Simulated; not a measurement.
## GdIn in space group Pm-3m: the states at the Fermi level

The calculation's input:

```yaml
crystal:
  lattice:
    - [3.83, 0.0, 0.0]
    - [0.0, 3.83, 0.0]
    - [0.0, 0.0, 3.83]
  atoms:
    - { symbol: Gd, position: [0.0, 0.0, 0.0], spin: 7.0 }
    - { symbol: In, position: [0.5, 0.5, 0.5] }
basis:
  ecutwfc: 420
kpoints:
  mp_grid: { grid: [10, 10, 10] }
hamiltonian:
  xc: pbe
scf:
  occupations: { method: gaussian, width: 0.05 }
output:
  forces: true
  eigenvalues: true
  eigenstates:
    nscf_kmesh: { grid: [30, 30, 30] }
    top_band: c6
    de_dk: true
    localisation: true
  stress: true
  populations: true
checkpoint:
  write: ck
  compress: false
  write_wavefunctions: false
  write_every: 100000
magnetization:
  spin_polarized: true
```

Command:

```sh
dft run input.yaml --threads 1 --pin off --max-ram 3072MiB --backend cpu --events-out ev --progress --plain --runs-dir out
```

Computed with an electronic-structure code, DFT PBE, scalar-relativistic, plane waves, PAW; levels and slopes on a dense k mesh at the converged density. Collinear spin polarisation. The levels come from a k mesh of 30×30×30 points. Cell and positions as given, without relaxation.

Part 1: The sheets

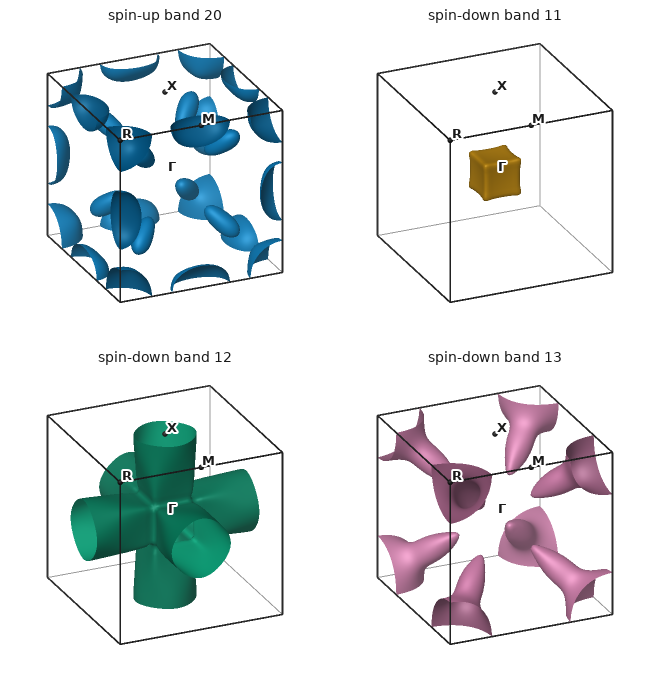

Computed Fermi surface of this crystal. Each panel holds one band. The brighter face of a sheet looks towards empty states.

What does each sheet look like, and where are the electron and hole pockets?

Answer. Four bands cross the Fermi level; this is a three-dimensional metal. Spin-up band 19 ends within 11 meV of the level without crossing it.

Spin-up band 20: one electron pocket centred at R (3.5 % of the zone), three electron pockets centred at M (each 1.3 % of the zone) and eight electron pockets on the Γ–R line (each 0.18 % of the zone).
Spin-down band 11: one hole pocket centred at Γ (1.0 % of the zone).
Spin-down band 12: an open hole network that joins neighbouring zones in all directions (20 % of the zone).
Spin-down band 13: one electron pocket centred at R (12 % of the zone).
A pocket cut by a face of the zone is counted once with the part on the opposite face.

Part 2: The two spins

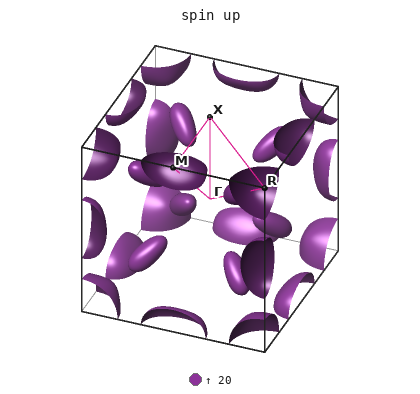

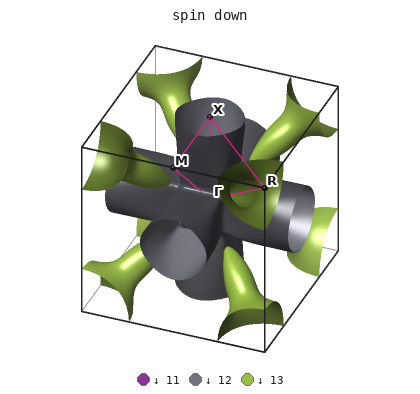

Spin-resolved Fermi surfaces of this crystal; the net moment is 7.2 μB per cell, and spin up is the majority channel.

How do the two spin channels differ at the Fermi level?

Answer. Spin up has one and spin down three bands crossing, with 0.30 and 1.0 states/eV per cell, so (N↑ − N↓)/(N↑ + N↓) = −0.54.

Part 3: Weight on the atoms

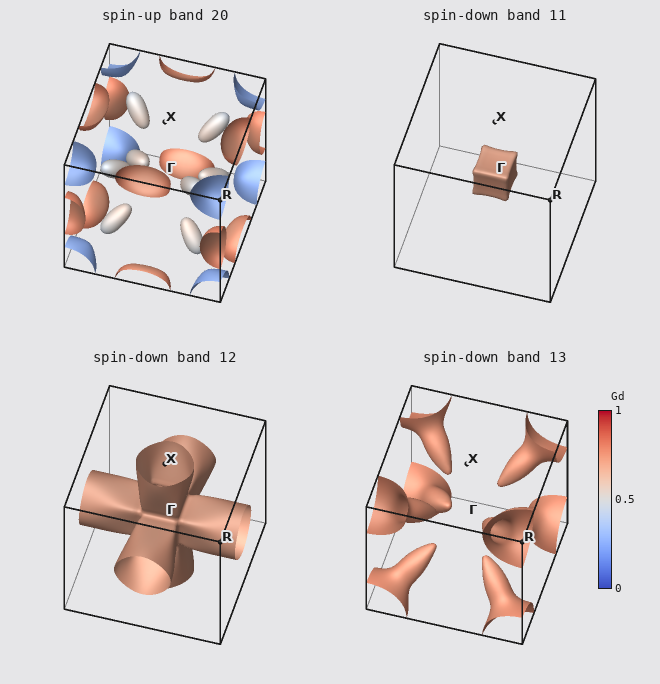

Fermi surface of this crystal, coloured by the weight of the states on Gd (Voronoi cells).

On which elements do the states at the Fermi level lie?

Answer. Spin-up band 20: Gd (62 %) and In (38 %). Spin-down band 11: Gd (68 %) and In (32 %). Spin-down band 12: Gd (68 %) and In (32 %). Spin-down band 13: Gd (74 %) and In (26 %).

Part 4: Cuts and bands

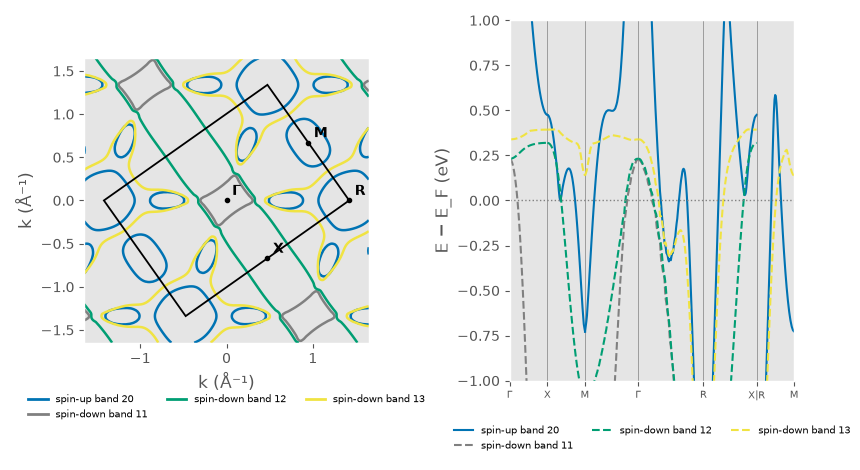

This crystal: cut through the Fermi surface in the plane through Γ, R and M, and the bands that cross the Fermi level.

For each band, read its level at the labelled points (eV from the Fermi level).

Answer.
```csv
band,Γ,R,M,X
spin-up band 20,above,below,−0.73,+0.47
spin-down band 11,+0.23,below,below,below
spin-down band 12,+0.23,below,below,+0.32
spin-down band 13,+0.34,below,+0.14,+0.39
```

Negative values are filled states; "above" and "below" lie outside the plotted window.

Part 5: Quantum oscillations

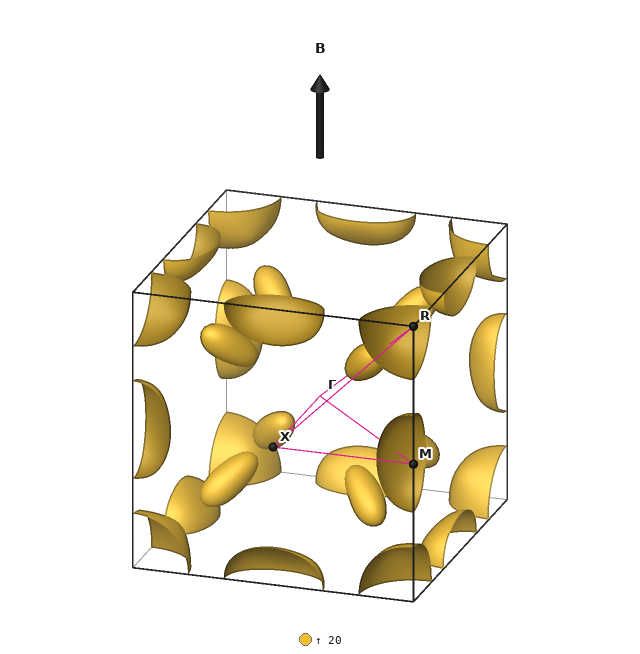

A band of this crystal with a closed pocket at the Fermi level (other bands may have more); the arrow B points along ⟨100⟩. One band is drawn. The brighter face of a sheet looks towards empty states. Conventional cell: a = 3.83 Å, b = 3.83 Å, c = 3.83 Å, α = 90.00°, β = 90.00°, γ = 90.00°.

Estimate the largest cross-section normal to ⟨100⟩, and the quantum-oscillation frequency for a field along ⟨100⟩, of the pocket of spin-up band 20 at R.

Answer. The electron pocket of spin-up band 20 at R: about 0.33 Å⁻², so F = ħA/2πe ≈ 3.4 kT; it holds 0.035 electrons per cell.

The f shell has no Hubbard term here, so f bands at the Fermi level, and with them the metal itself, can be an artefact. The run ends with a net moment of 7.2 μB a cell, the order reached from its starting moments, not necessarily the lowest. Spin-orbit coupling is left out; with Gd and In it can split, shift or remove sheets. A band edge lies within 0.03 eV of the Fermi level, so pockets and density of states there aren't settled. Necks and pockets thinner than about two mesh steps aren't resolved, so separate pockets may in truth be joined.

Cost: 74 s on 1 thread of Arm Neoverse V2, with other jobs on the host, peak memory 1.1 GiB.
